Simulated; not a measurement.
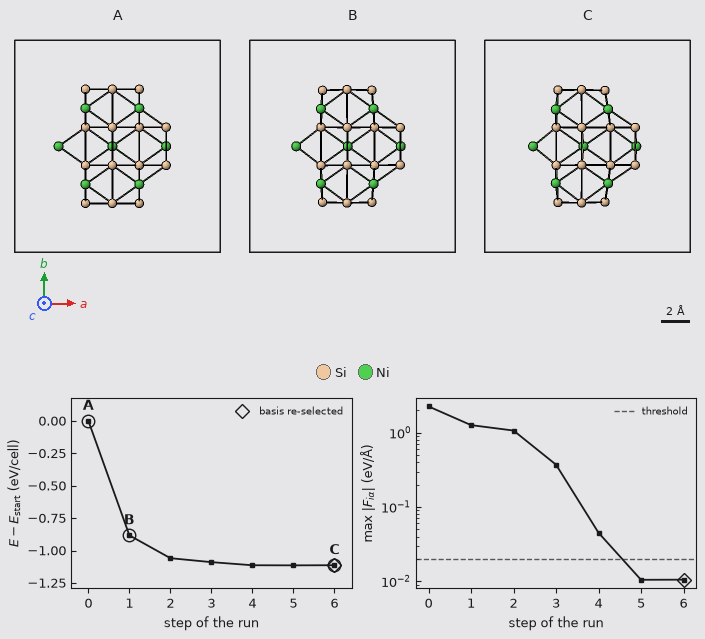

Frames of a relaxation of a wire of composition Si2Ni, marked on the history of the run. A ball-and-stick model of the 2 repeat of the cell, with the vacuum cut short (origin shifted), seen along the c axis.

Case: wire along [1 1 0], 21 atoms a period.

Theory: DFT PBE, scalar-relativistic, plane waves, PAW.

Input
```yaml
crystal:
  lattice:
    - [16.7, 0.0, 0.0]
    - [0.0, 17.5, 0.0]
    - [0.0, 0.0, 3.8515145923]
  atoms:
    - { symbol: Si, position: [0.3846851918, 0.5778123453, 0.0] }
    - { symbol: Si, position: [0.3846851918, 0.2665629641, 0.0] }
    - { symbol: Si, position: [0.7306296163, 0.5778123453, 0.5] }
    - { symbol: Ni, position: [0.2693703837, 0.5, 0.0] }
    - { symbol: Ni, position: [0.7306296163, 0.5, 0.0] }
    - { symbol: Si, position: [0.7306296163, 0.4221876547, 0.5] }
    - { symbol: Si, position: [0.3846851918, 0.7334370359, 0.0] }
    - { symbol: Si, position: [0.3846851918, 0.4221876547, 0.0] }
    - { symbol: Ni, position: [0.6153148082, 0.6556246906, 0.5] }
    - { symbol: Ni, position: [0.6153148082, 0.3443753094, 0.5] }
    - { symbol: Si, position: [0.5, 0.7334370359, 0.5] }
    - { symbol: Si, position: [0.5, 0.4221876547, 0.5] }
    - { symbol: Si, position: [0.6153148082, 0.7334370359, 0.0] }
    - { symbol: Si, position: [0.6153148082, 0.4221876547, 0.0] }
    - { symbol: Ni, position: [0.3846851918, 0.6556246906, 0.5] }
    - { symbol: Ni, position: [0.3846851918, 0.3443753094, 0.5] }
    - { symbol: Si, position: [0.6153148082, 0.5778123453, 0.0] }
    - { symbol: Si, position: [0.6153148082, 0.2665629641, 0.0] }
    - { symbol: Si, position: [0.5, 0.5778123453, 0.5] }
    - { symbol: Si, position: [0.5, 0.2665629641, 0.5] }
    - { symbol: Ni, position: [0.5, 0.5, 0.0] }
basis:
  ecutwfc: 420
kpoints:
  mp_grid: { grid: [1, 1, 14] }
hamiltonian:
  xc: pbe
scf:
  occupations: { method: gaussian, width: 0.05 }
output:
  forces: true
  stress: true
  eigenvalues: true
  populations: true
  write_density: true
  write_potential: true
  elf: true
  volumetric_format: npy
relax:
  adjacent_minimum: "off"
  f_tol: 0.02
  max_steps: 45
  cell: { fix: [a, b, alpha, beta, gamma], stress_tol: 0.03 }
```

Run as
```bash
dft run input.yaml --threads 4 --pin off --max-ram 11264MiB --backend cpu --events-out ev --progress --plain --runs-dir out
```

What happens along the run?

Answer. After 5 accepted moves (6 points after the start) the energy has fallen by 1.113 eV per cell of the calculation. The largest force component goes from 2.3 to 0.011 eV/Å. At 1 point the geometry stayed and the basis and grid were re-selected for the new cell (energy shift of 1.1 meV per cell of the calculation at most each time). The largest moves relative to the centre of the atoms, 0.32 Å, are those of Ni4, Si13 and Si18. Largest moves by element: Ni 0.32 Å, Si 0.32 Å. Along the periodic axis the drawn cell goes c 7.703 → 7.581 Å (−1.6 %). Some distances before and after: Ni4–Si8 2.359 → 2.145 Å, Si11–Si13 2.723 → 2.531 Å, Si2–Si20 2.723 → 2.538 Å, Si3–Si17 2.723 → 2.595 Å. Among the angles between lasting bonds that change: Si1–Ni4–Si8 70.5° → 78.7°, Ni9–Si13–Si11 125.3° → 133.4°, Si20–Si2–Si20 90.0° → 96.6°. Cost: 5.4 min on 4 threads of Intel(R) Xeon(R) Processor @ 2.70GHz, with other jobs on the host, peak memory 2.9 GiB. Energy changes below include the shifts from bases selected anew. From step 0 to 1: Ni and Si atoms move most (0.19 Å), energy −0.883 eV per cell of the calculation. From step 1 to 6: Ni and Si atoms move most (0.13 Å), energy −0.230 eV per cell of the calculation.

```csv
step,"E − E(0), meV/atom","largest force component, eV/Å",note
0,0.00,2.2564,
1,-42.05,1.2642,
2,-50.44,1.0679,
3,-51.89,0.3711,
4,-53.03,0.0450,
5,-53.07,0.0105,
6,-53.02,0.0105,"same geometry, new basis"
```

Limits of the set-up: an element that often carries a moment was run without spin polarisation.
